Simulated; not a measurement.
## Geometry relaxation, with input and output: C$_{10}$O (part 2 of 2)

C$_{10}$O (slab, 11 atoms in the cell); DFT PBE+D3(BJ), scalar-relativistic, plane waves, PAW, no spin polarisation; cutoff 420 eV, 12×12×1 k-mesh, Gaussian smearing of 0.1 eV. The structure derives from a Materials Project entry. The input holds or restrains some coordinates. It belongs to a series of runs on one base structure; here: O over the place (0/4, 1/4) of the surface cell, its height relaxed.

Geometry of the input (Å; fractional positions):
```
2.4655  0.0000  0.0000
-1.2328  2.1341  0.0000
0.0000  0.0000  32.5980
C  0.0833  0.1666  0.2608
C  0.4167  0.8334  0.2608
C  0.5833  0.1666  0.3650
C  0.9167  0.8334  0.3650
C  0.0833  0.1666  0.4693
C  0.4167  0.8334  0.4693
C  0.5833  0.1666  0.5736
C  0.9167  0.8334  0.5736
C  0.0833  0.1666  0.6779
C  0.4167  0.8334  0.6779
O  0.0833  0.4166  0.7172
```

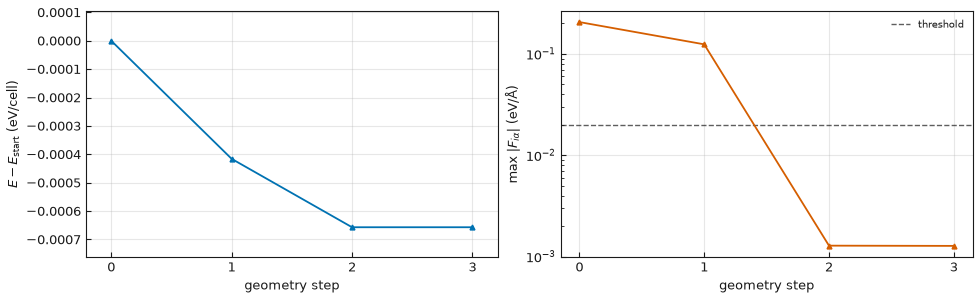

Figure 1. Progress of the restrained relaxation, step by step (the first geometry is step 0 here and step 1 in the log). O11 moves most: 0.006 Å. C stays in place. The lattice vectors keep their values. Distances before and after: C9–O11 1.421 → 1.426 Å, C10–O11 1.589 → 1.594 Å. The energy falls by 0.7 meV per cell of the calculation in 3 geometry steps. The largest force component left free by the constraints goes from 0.21 to 0.0013 eV/Å. (Atoms are counted from 1 in the order of the input.)

```
WARN: The output density's exchange-correlation potential varies sharply where the density is thin. Do not read a vacuum level from v_tot or v_xc, or from such a field of the output density. On a cell that repeats whose density bears no net charge and no dipole along the vacuum's axis use v_es (v_loc + v_h of the components); under efield.dipole_correction with no amplitude use v_es + v_field, which holds any external_charges[].barrier, or the levels of the report's work_function block, which leave it out; under a non-zero efield.amplitude the vacuum is tilted and has no level; on a cell that repeats and bears such a dipole with no correction it is tilted too, and efield.dipole_correction with no amplitude gives each side of its ramp a level where efield: is served; in a cell that repeats whose density bears a net charge (total_charge, or a fill off its count) it is curved and has none; of a slab under crystal.periodic whose density bears no net charge use v_es, which has a level on each side, short of where the two are joined; of another it falls or rises all the way out and has none; of a slab beside external_charges read slab_vacuum_level instead, which it has where they leave it neutral. The grid or the basis barely resolves most such structure, and the values can differ between equally converged runs; as a rule a tighter scf.convergence.dr2_threshold does not remove it. Where the density itself ripples (under the LDA too) a higher basis.ecutwfc lessens it. The files hold the spikes' plane waves up to the density's cutoff. Files: v_tot_of_output_density and the like, and their columns of v_z.tsv (output.write_potential); v_xc_of_output_density and the like, and their columns of v_comp_z.tsv (output.write_potential_components). Measured: with its Gaussian average of σ = 0.25 Å subtracted twice, the exchange-correlation potential is over 0.1 eV at 13 of the grid points where the equally averaged density (valence and model cores) is under 1e-3 e/Å³, and 0.162 eV at the most among them, at an averaged density of 5.0e-8 e/Å³. See output.write_potential in the manual, Limitations
SCF converged after 2 iterations
Free energy (F): -3073.804564 eV
Harris-Foulkes:  -3073.804564 eV  (|F-HF|=3.04e-9)
Internal energy: -3073.801666 eV  (E = F + TS)
E sigma→0 (E₀):  -3073.803115 eV
Entropy (-TS):   -0.002898 eV (-0.263 meV/atom)
Fermi energy:    1.194365 eV
Dipole field:    D = -0.104099 V/Å  (p = -0.098676 e·Å, saw-weighted, corrected)
Work function:   Φ+ = 7.6505 eV   Φ− = 4.2569 eV
Levels:          The Fermi level and band energies are counted from a zero that moves with the ramp; work functions are not
--- Per-component energies (eV) ---
  E_band       = -371.740964
  E_kinetic    = 1092.286136
  E_local      = -41024.247989  (includes V_loc(G=0)·N_el)
  E_nonlocal   = 322.151484
  E_hartree    = 20015.331684
  E_xc         = -555.780719
  E_vxc        = -691.197150  (∫ρ·V_xc dr)
  E_paw        = -1151.162925  (= ΣΔE_a)
  E_vpaw       = -103.397045  (= ΣTr[D̂ρ^β])
  E_aug_tail   = 0.002388  (compensation charges beyond the density's cutoff)
  E_efield     = 0.005136  (sawtooth field / dipole correction)
  E_vefield    = 1.995722  (∫n·V_field dr)
  E_ewald      = 18229.083203
  E_disp       = -1.470064  (pairwise vdW)
  E_smearing   = -0.002898  (= −TS)
  E_closure    = 0.000000  (closes the sum)
  Σ components = -3073.804564   (vs F -3073.804564, Δ=0.00e0)
--- Forces (eV/Å), atoms counted from 1 ---
  atom   1  C      0.00000934     0.02183542     0.00121733
  atom   2  C     -0.00000947    -0.02183571     0.00121686
  atom   3  C      0.00000384     0.00153293    -0.00039740
  atom   4  C     -0.00000480    -0.00153406    -0.00040037
  atom   5  C     -0.00002243     0.03923297     0.00245519
  atom   6  C     -0.00003376    -0.03921211     0.00244570
  atom   7  C     -0.00282547     0.05312007     0.01345439
  atom   8  C     -0.00063797    -0.05545615     0.01139684
  atom   9  C     -1.30856210    -0.36050149     0.33838543
  atom  10  C     -1.16785390    -2.34578994    -0.37101587
  atom  11  O      2.47993651     2.70860733     0.00127349
  max |Σ_I F_I| component: 3.16e-5 eV/Å
--- Band table (eV; the first three rows and the last of 74) ---
  k-point 0: bands = ["-23.3293", "-18.5451", "-18.4323", "-18.3488", "-18.2485", "-14.8925", "-7.2170", "-6.8548", "-6.3540", "-6.0038", "-5.6790", "-3.8980", "-3.0624", "-2.0146", "-2.0042", "-1.8928", "-1.8833", "-1.8604", "-1.8487", "-1.8419", "-1.8395", "-0.2086", "0.9932", "4.0632", "4.7463", "5.8716", "6.3100", "7.2385", "8.1386", "8.6184", "8.7862", "8.9819", "9.3600", "9.3646"]
  k-point 1: bands = ["-23.1846", "-18.3803", "-18.2675", "-18.1850", "-18.0854", "-14.7794", "-7.0189", "-6.6639", "-6.2096", "-5.9261", "-5.5067", "-4.6784", "-3.3916", "-2.6571", "-2.5359", "-2.5029", "-2.4886", "-2.3546", "-2.2327", "-2.2006", "-2.1809", "-0.1006", "1.1358", "3.9658", "4.9666", "6.0635", "6.5213", "7.4178", "8.3416", "8.7875", "9.0630", "9.2169", "9.4301", "9.5620"]
  k-point 2: bands = ["-22.7595", "-17.8876", "-17.7749", "-17.6949", "-17.5978", "-14.4669", "-6.8766", "-6.4276", "-6.0819", "-5.6052", "-5.2383", "-4.9145", "-4.3000", "-4.2779", "-4.1786", "-4.1477", "-4.1210", "-3.1506", "-3.0287", "-2.9969", "-2.9753", "-0.3437", "1.1889", "4.0258", "5.6284", "6.6563", "7.1696", "7.9755", "8.9149", "9.1755", "9.3588", "9.4527", "9.4915", "9.5666"]
  k-point 73: bands = ["-20.4242", "-13.4822", "-13.2573", "-13.1399", "-13.0986", "-13.0968", "-12.2292", "-12.0984", "-12.0606", "-12.0538", "-11.0213", "-6.9622", "-5.3981", "-5.2755", "-5.2393", "-5.2323", "-4.4267", "-2.3905", "-1.3928", "-1.2853", "-1.2333", "-1.1991", "-0.6688", "2.6813", "2.8382", "2.9382", "2.9444", "5.4203", "6.1127", "8.4068", "8.5365", "8.5798", "8.5800", "10.3926"]
--- Relaxed structure (4 steps of the walk, 4 accepted, 0 SCFs on fresh bases) ---
  F+E_penalty+E_count = -3073.80456389 eV   max|allowed force component| = 1.273e-3 eV/Å
  atoms:
    - { symbol: C, position: [0.08331017939999999, 0.1666203587, 0.2607524516] }
    - { symbol: C, position: [0.41668982069999994, 0.8333796413, 0.2607524516] }
    - { symbol: C, position: [0.5833101794, 0.1666203587, 0.3650391123] }
    - { symbol: C, position: [0.9166898206, 0.8333796413, 0.3650391123] }
    - { symbol: C, position: [0.08331017939999999, 0.1666203587, 0.46932324100000006] }
    - { symbol: C, position: [0.41668982069999994, 0.8333796413, 0.46932324100000006] }
    - { symbol: C, position: [0.5833101794, 0.1666203587, 0.5736099016] }
    - { symbol: C, position: [0.9166898206, 0.8333796413, 0.5736099016] }
    - { symbol: C, position: [0.08331017939999999, 0.1666203587, 0.6778940303] }
    - { symbol: C, position: [0.41668982069999994, 0.8333796413, 0.6778940303] }
    - { symbol: O, position: [0.08331017939999998, 0.4166203587, 0.717355723641989] }
```

Trajectory as extended XYZ (Å, eV, eV/Å), 4 frames, from step=1 to step=4
```
11
Lattice="2.4655 0.0000 0.0000 -1.2328 2.1341 0.0000 0.0000 0.0000 32.5980" Properties=species:S:1:pos:R:3:forces:R:3 step=1 energy=-3073.80391
C     0.0000    0.3556    8.5000    0.0000   0.0213   0.0013
C     0.0000    1.7786    8.5000    0.0000  -0.0213   0.0013
C     1.2328    0.3556   11.8995    0.0000   0.0017  -0.0005
C     1.2328    1.7786   11.8995    0.0000  -0.0017  -0.0005
C     0.0000    0.3556   15.2990    0.0000   0.0373   0.0026
C     0.0000    1.7786   15.2990    0.0000  -0.0372   0.0026
C     1.2328    0.3556   18.6985   -0.0029   0.0534   0.0131
C     1.2328    1.7786   18.6985   -0.0006  -0.0557   0.0110
C     0.0000    0.3556   22.0980   -1.3100  -0.4134   0.2070
C     0.0000    1.7786   22.0980   -1.1830  -2.3710  -0.4440
O    -0.3082    0.8891   23.3780    2.4965   2.7867   0.2061
11
Lattice="2.4655 0.0000 0.0000 -1.2328 2.1341 0.0000 0.0000 0.0000 32.5980" Properties=species:S:1:pos:R:3:forces:R:3 step=2 energy=-3073.80432
C     0.0000    0.3556    8.5000    0.0000   0.0216   0.0012
C     0.0000    1.7786    8.5000    0.0000  -0.0216   0.0012
C     1.2328    0.3556   11.8995    0.0000   0.0016  -0.0005
C     1.2328    1.7786   11.8995    0.0000  -0.0016  -0.0005
C     0.0000    0.3556   15.2990    0.0000   0.0381   0.0025
C     0.0000    1.7786   15.2990    0.0000  -0.0380   0.0025
C     1.2328    0.3556   18.6985   -0.0028   0.0533   0.0133
C     1.2328    1.7786   18.6985   -0.0006  -0.0556   0.0112
C     0.0000    0.3556   22.0980   -1.3095  -0.3922   0.2596
C     0.0000    1.7786   22.0980   -1.1771  -2.3610  -0.4149
O    -0.3082    0.8891   23.3805    2.4900   2.7555   0.1243
11
Lattice="2.4655 0.0000 0.0000 -1.2328 2.1341 0.0000 0.0000 0.0000 32.5980" Properties=species:S:1:pos:R:3:forces:R:3 step=3 energy=-3073.80456
C     0.0000    0.3556    8.5000    0.0000   0.0218   0.0012
C     0.0000    1.7786    8.5000    0.0000  -0.0218   0.0012
C     1.2328    0.3556   11.8995    0.0000   0.0015  -0.0004
C     1.2328    1.7786   11.8995    0.0000  -0.0015  -0.0004
C     0.0000    0.3556   15.2990    0.0000   0.0392   0.0025
C     0.0000    1.7786   15.2990    0.0000  -0.0392   0.0025
C     1.2328    0.3556   18.6985   -0.0028   0.0531   0.0134
C     1.2328    1.7786   18.6985   -0.0006  -0.0555   0.0114
C     0.0000    0.3556   22.0980   -1.3086  -0.3605   0.3384
C     0.0000    1.7786   22.0980   -1.1679  -2.3458  -0.3710
O    -0.3082    0.8891   23.3843    2.4799   2.7086   0.0013
11
Lattice="2.4655 0.0000 0.0000 -1.2328 2.1341 0.0000 0.0000 0.0000 32.5980" Properties=species:S:1:pos:R:3:forces:R:3 step=4 energy=-3073.80456
C     0.0000    0.3556    8.5000    0.0000   0.0218   0.0012
C     0.0000    1.7786    8.5000    0.0000  -0.0218   0.0012
C     1.2328    0.3556   11.8995    0.0000   0.0015  -0.0004
C     1.2328    1.7786   11.8995    0.0000  -0.0015  -0.0004
C     0.0000    0.3556   15.2990    0.0000   0.0392   0.0025
C     0.0000    1.7786   15.2990    0.0000  -0.0392   0.0024
C     1.2328    0.3556   18.6985   -0.0028   0.0531   0.0135
C     1.2328    1.7786   18.6985   -0.0006  -0.0555   0.0114
C     0.0000    0.3556   22.0980   -1.3086  -0.3605   0.3384
C     0.0000    1.7786   22.0980   -1.1679  -2.3458  -0.3710
O    -0.3082    0.8891   23.3843    2.4799   2.7086   0.0013
```

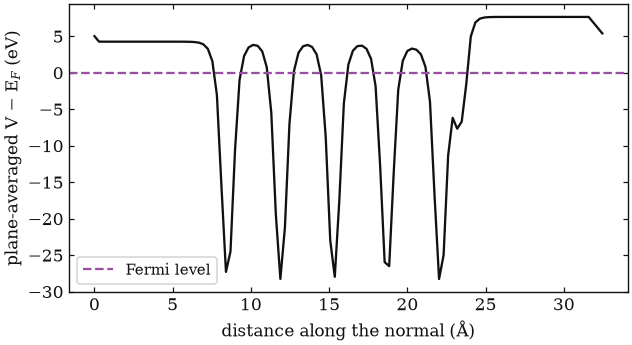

Figure 2. Plane average of the electrostatic potential energy of an electron across the cell, from the Fermi level. The vacuum level lies 7.65 eV above the Fermi level on the upper side and 4.26 eV on the lower.

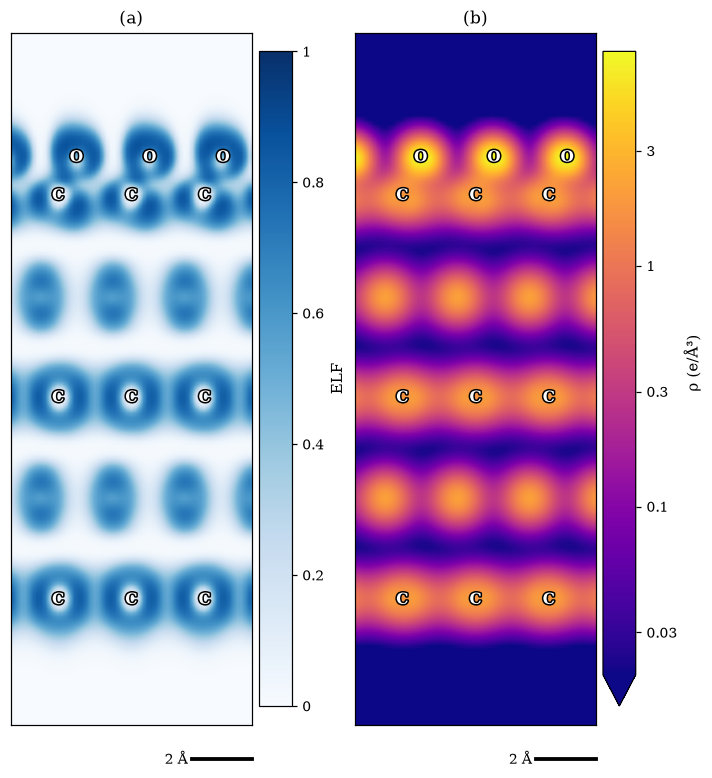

Figure 3. (a) electron localisation function; (b) valence charge density (pseudo) on the (100) plane of the calculation cell, a cut from vacuum to vacuum. Atoms in the plane: C and O. C–O (1.43 Å): ρ at the midpoint is about 2 e/Å³; the ELF peaks at about 0.75 between the atoms (a polar covalent bond). The density dies away to nearly zero in the vacuum. In a PAW calculation such maps are meaningful between the atoms, not at the nuclei.

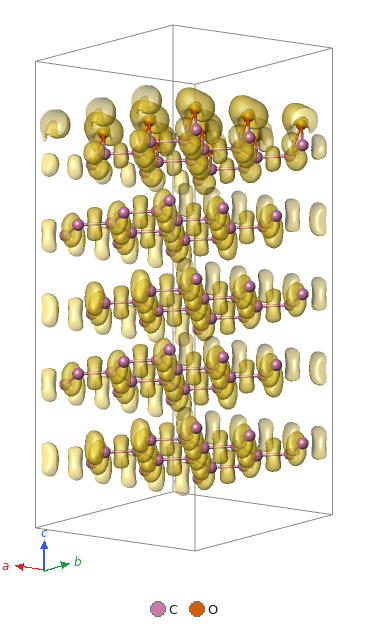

Figure 4. Isosurface of the ELF at 0.75 (yellow), seen at an oblique angle. Only the valence region is drawn (cores and ρ < 0.01 e/Å³ removed). Sticks mark near contacts. C–O (1.43 Å): the ELF peaks at about 0.75 between the atoms, which marks a shared but strongly polarised pair.

Summary

```tsv
quantity	value
outcome	converged under the restraints of the input
electrons treated	46
free energy	−3073.8046 eV
work function, top face	7.65 eV
work function, bottom face	4.26 eV
Fermi energy	1.194 eV
gap on the k-point mesh	none (metallic)
final volume	171.52 Å³
work function (upper face)	7.65 eV
largest force (length of the vector) at the end, held atoms and coordinates included	3.672 eV/Å
wall time	29 s (CPU time 58 s)
peak memory	0.7 GiB
```

The program warns: the exchange-correlation potential is rough where the density is thin.

Hardware used: 2 threads of AMD EPYC 9R45 (Zen 5). The host was shared, and the program was a development build.
